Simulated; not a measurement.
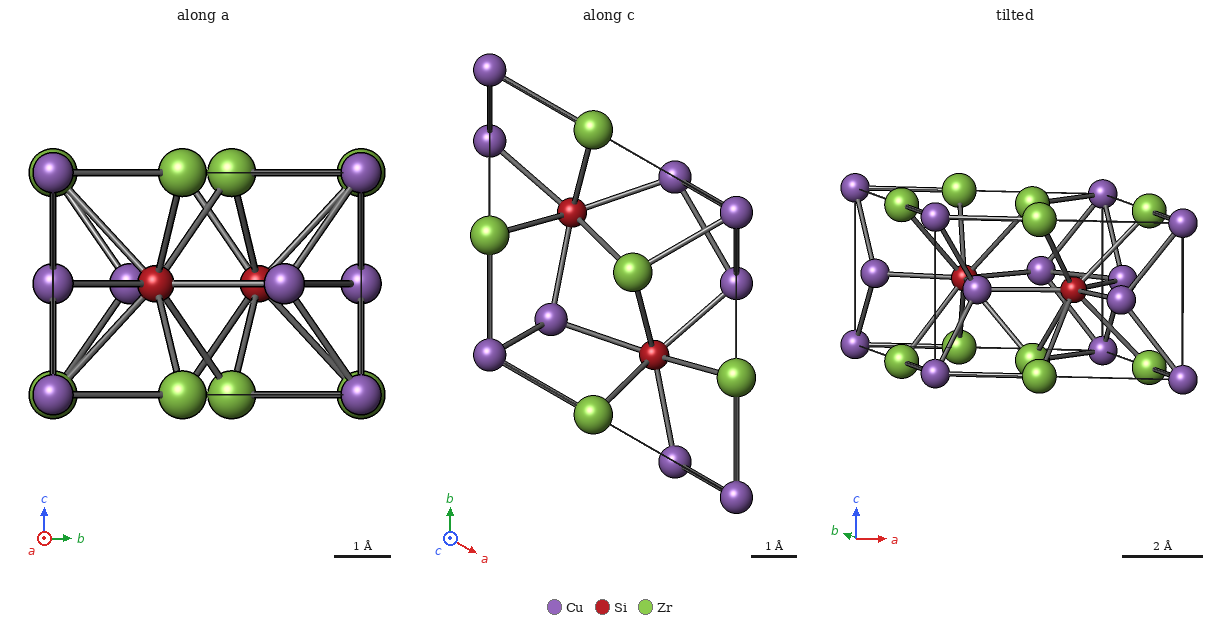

Structure drawing (ball-and-stick), viewed along the a axis, along the c axis and slightly off an axis. The parallelepiped is the conventional unit cell.

The cell is given by a = 6.358 Å, b = 6.358 Å, c = 3.971 Å, α = 90.00°, β = 90.00°, γ = 120.00°.

Contacts drawn as bonds: Cu–Cu up to 2.80 Å, Cu–Si up to 3.06 Å, Cu–Zr up to 2.82 Å, Si–Zr up to 3.47 Å (cut-off distances).

### What ratio of elements does the structure have?

Zr3Cu4Si2. The cell holds 3 Zr, 4 Cu, 2 Si, counting shared atoms by their share.

### State the space group and its number.

P-62m (No. 189), with Cu on 1a, Cu on 3g, Si on 2d and Zr on 3f.

Shown is a structure as deposited in the Crystallography Open Database, scaled to 99.3 % of the listed volume, as it stood before any relaxation. An electronic-structure calculation with the program was run on it.

The run behind this (9 atoms in its input) needed 3.5 min of wall time on one thread (processor not recorded). The program was a development build.
